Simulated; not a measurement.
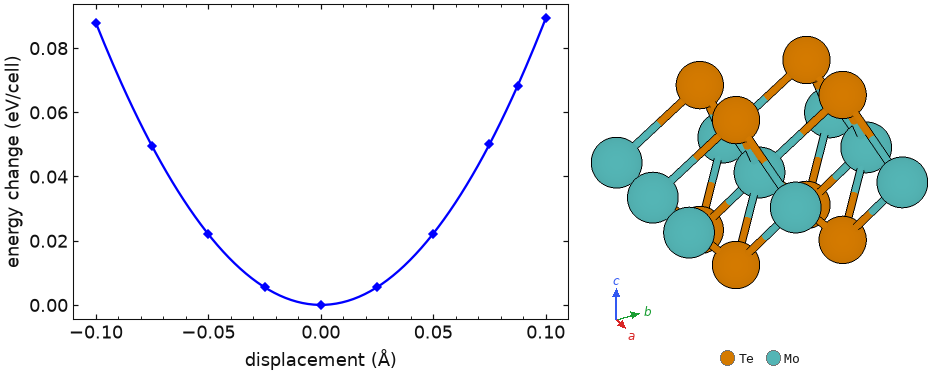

The figure shows the energy change against displacement for Te₂Mo, space group P-6m2 (No. 187). The slab (repeated in the plane, vacuum cut away) is drawn beside the plot.

Structure:
```xyz
3
Lattice="3.5602 0.0000 0.0000 -1.7801 3.0833 0.0000 0.0000 0.0000 17.5241" Properties=species:S:1:pos:R:3 pbc="T T T"
Te    0.0000    2.0555   15.7341
Te    0.0000    2.0555    1.7900
Mo    0.0000    0.0000    0.0000
```

Computed with an electronic-structure code: all atoms of one element of a crystal moved along a line, all else fixed, by plane-wave density functional theory with PAW datasets, free energies less that of the undisturbed cell; scalar-relativistic. Level: r2SCAN, no spin polarisation.

wave cutoff 500 eV; k mesh 12×12×2; occupations Gaussian; smearing width 0.05 eV; k shift (0, 0, 0) (mesh steps); start as given; moved element Te; direction (0, −0.7541, 0.6567) (Cartesian unit vector).

Q: Is the given structure stable along this path?

A: Yes: the energy rises on both sides of the starting structure, which is therefore a minimum along this path.

Q: What does the calculation give for the harmonic force constant k (E = k x²/2 near the start)?

A: 17.7 eV/Å².

Caveats: reference crystal is not relaxed.

The computed values:

```json
{"displacement (Å)": "-0.1000", "energy change (eV/cell)": "0.0878"}
{"displacement (Å)": "-0.0750", "energy change (eV/cell)": "0.0494"}
{"displacement (Å)": "-0.0500", "energy change (eV/cell)": "0.0220"}
{"displacement (Å)": "-0.0250", "energy change (eV/cell)": "0.0055"}
{"displacement (Å)": "0.0000", "energy change (eV/cell)": "0.0000"}
{"displacement (Å)": "0.0250", "energy change (eV/cell)": "0.0055"}
{"displacement (Å)": "0.0500", "energy change (eV/cell)": "0.0222"}
{"displacement (Å)": "0.0750", "energy change (eV/cell)": "0.0500"}
{"displacement (Å)": "0.0875", "energy change (eV/cell)": "0.0682"}
{"displacement (Å)": "0.1000", "energy change (eV/cell)": "0.0892"}
```

Time and hardware: 10 of the runs behind this (r2SCAN single point; inputs of 3 atoms) took 19 to 70 s of wall time each (median 62 s), on one thread of Intel Xeon 6975P-C (Granite Rapids) or Intel Xeon at 2.7 GHz. Launch command: `dft run input.yaml --threads 1 --pin off --max-ram 2560MiB --backend cpu --events-out ev --progress --plain --runs-dir out`. The hosts were shared, and the program was a development build.
